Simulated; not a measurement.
Consider this structure.

```cif
data_structure
_symmetry_space_group_name_H-M 'P 63 m c'
_symmetry_Int_Tables_number 186
_cell_length_a 3.2260
_cell_length_b 3.2260
_cell_length_c 5.1970
_cell_angle_alpha 90.000
_cell_angle_beta 90.000
_cell_angle_gamma 120.000
_cell_volume 46.84
loop_
_atom_site_label
_atom_site_type_symbol
_atom_site_symmetry_multiplicity
_atom_site_Wyckoff_symbol
_atom_site_fract_x
_atom_site_fract_y
_atom_site_fract_z
_atom_site_occupancy
Al1 Al 2 b 0.33333 0.66667 0.99980 1
N1 N 2 b 0.33333 0.66667 0.38020 1
```

**Give a crystallographic description of this input.**

The material is AlN. The atoms follow space group P6_3mc (No. 186); the Bravais lattice is primitive hexagonal. The prototype is wurtzite. In the cell are 2 Al, 2 N, which makes 2 formula units. About every Al there are four N in a tetrahedral arrangement at 1.96 to 1.98 Å. About every N there are four Al in a tetrahedral arrangement at 1.96 to 1.98 Å. The bonds build a three-dimensional framework.

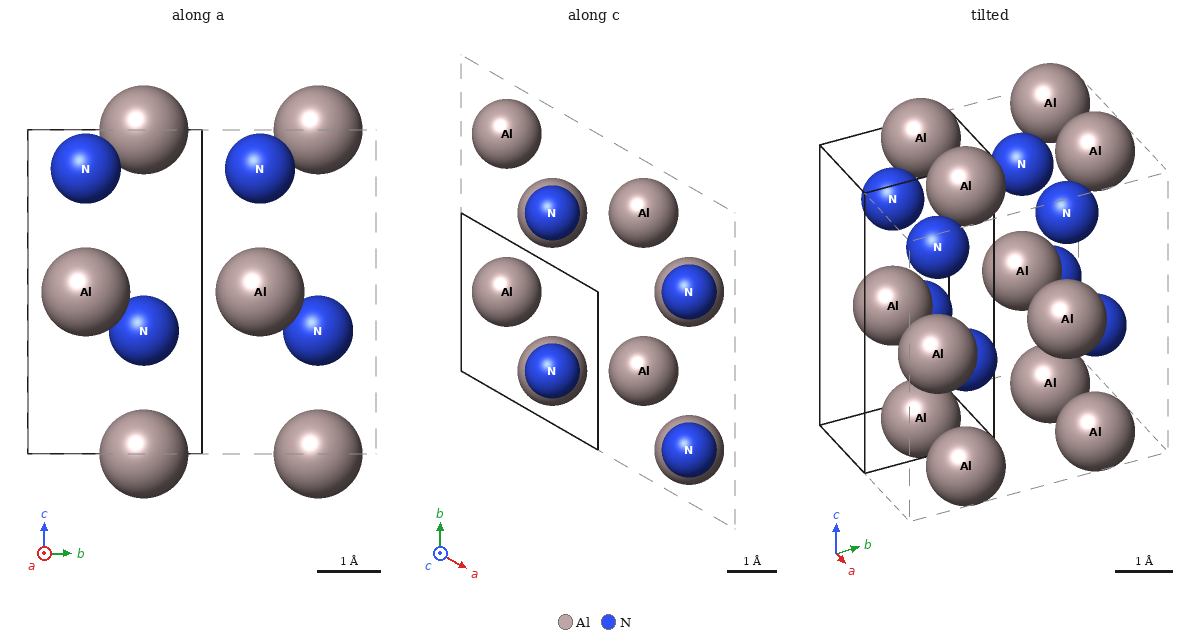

The image is a spheres-only drawing of a crystal, viewed along the a axis, along the c axis and slightly off an axis. A block of 2×2×1 cells is shown, with one conventional unit cell in solid outline. Colours: aluminium light grey, nitrogen blue.

The structure was taken from a structure based on an entry of the Crystallography Open Database. It was relaxed at fixed volume with DFT PBE, scalar-relativistic, plane waves, PAW.

At this level of theory the cell isn't at rest (stretched, at -15 GPa), so its distances can differ from those at equilibrium, the more so the softer the solid.

Timing: a run of the PBE fixed-volume relaxation behind this (4 atoms in its input) took 8.1 s (wall time) on one thread of Arm Neoverse V2. Launch command: `dft run input.yaml --threads 1 --pin off --max-ram 2560MiB --backend cpu --events-out ev --progress --plain --runs-dir out`. The host was shared with other jobs. The program was a development build.
